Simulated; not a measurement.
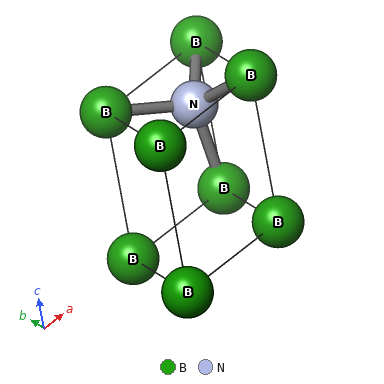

System: BN, space group F-43m (No. 216). The picture shows the cell.

Starting cell:
```xyz
2
Lattice="0.0000 1.8123 1.8123 1.8123 0.0000 1.8123 1.8123 1.8123 0.0000" Properties=species:S:1:pos:R:3 pbc="T T T"
B     0.0000    0.0000    0.0000
N     2.7185    2.7185    2.7185
```

Displacement pattern for amplitude 1 (x, y, z for each atom, in the order of the cell):
```json
{"atom": "B1", "x": "1.00", "y": "0.00", "z": "0.00"}
{"atom": "N2", "x": "-0.77", "y": "0.00", "z": "0.00"}
```

Method: a normal mode of the cell frozen into a crystal at growing amplitude, by plane-wave density functional theory with PAW datasets, free energies less that of the undisturbed cell; scalar-relativistic. Level: PBE, no spin polarisation.

- wave cutoff: 420 eV
- k mesh: 12×12×12
- occupations: Gaussian
- smearing width: 0.05 eV
- k shift: (0, 0, 0) (mesh steps)
- start: relaxed

The points at mode amplitude −0.15, −0.05, 0.1 and 0.2 follow from computed ones by symmetry.

Describe the result: the energy change against mode amplitude. The mode amplitude takes the values −0.200, −0.150, −0.100, −0.050, 0.000, 0.025, 0.050, 0.075, 0.100, 0.125, 0.150, 0.175, 0.200 Å.

The energy rises on both sides of the starting structure, which is therefore a minimum along this path. The energy change is 1289.3 meV/cell at mode amplitude −0.200 Å and 1289.3 meV/cell at 0.200 Å; the lowest computed point is at mode amplitude 0.000 Å (0.0 meV/cell), in a single well. The harmonic force constant k (E = k x²/2 near the start) is 74.2 eV/Å². The phonon wavenumber is 1030 cm⁻¹.

```csv
"mode amplitude, largest move (Å)",energy change (meV/cell)
-0.200,1289.3
-0.150,772.4
-0.100,358.6
-0.050,92.0
0.000,0.0
0.025,23.1
0.050,92.0
0.075,204.8
0.100,358.6
0.125,549.5
0.150,772.4
0.175,1021.3
0.200,1289.3
```

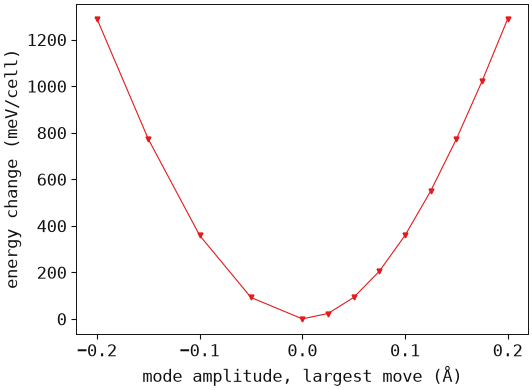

Cost: 9 of the runs behind this (PBE single point; inputs of 2 atoms) took 0.79 to 2.2 s of wall time each (median 1.5 s), on 1 to 2 threads of Arm Neoverse V1 or Arm Neoverse V2. Launch command of the longest: `dft run input.yaml --threads 2 --pin off --max-ram 5120MiB --backend cpu --events-out ev --progress --plain --runs-dir out`. The hosts were shared, and the program was a development build.
